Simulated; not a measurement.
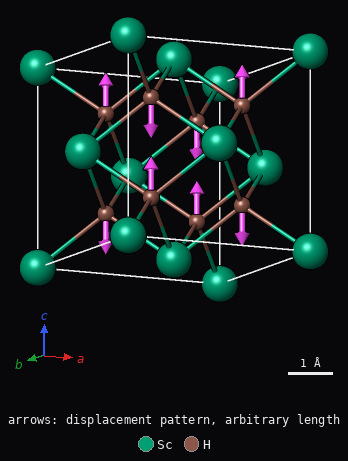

Phonons of a crystal of ScH2, space group Fm-3m (No. 225), at the zone centre. The optical levels lie at 1048 (×3), 1228 (×3) cm⁻¹. One mode is drawn. The pink arrows are the displacements of the atoms (eigenvector over the root of the mass), of arbitrary overall length and sign. A ball-and-stick model of the conventional cell (4 times the calculation's cell), seen from a free direction. Lengths and directions refer to the drawn axes.

Theory: DFT LDA, scalar-relativistic, plane waves, PAW. Settings: plane-wave cutoff 420 eV; k-point mesh 16 × 16 × 16; occupations fermi dirac; smearing width 0.15 eV; no spin polarisation.

The frequencies depend somewhat on the k-mesh and the smearing.

Question: Which of these frequencies is the drawn mode's?

Answer: The level at 1228 cm⁻¹. This is the T₂g mode (triply degenerate; one member of the set is drawn), the highest optical level, Raman-active by symmetry. The Sc atoms stay at rest; atoms of one kind move against one another, with no net shift of their sublattice.

The LDA phonon run behind this took 27 s of wall time on one thread (processor not recorded). The program was a development build.
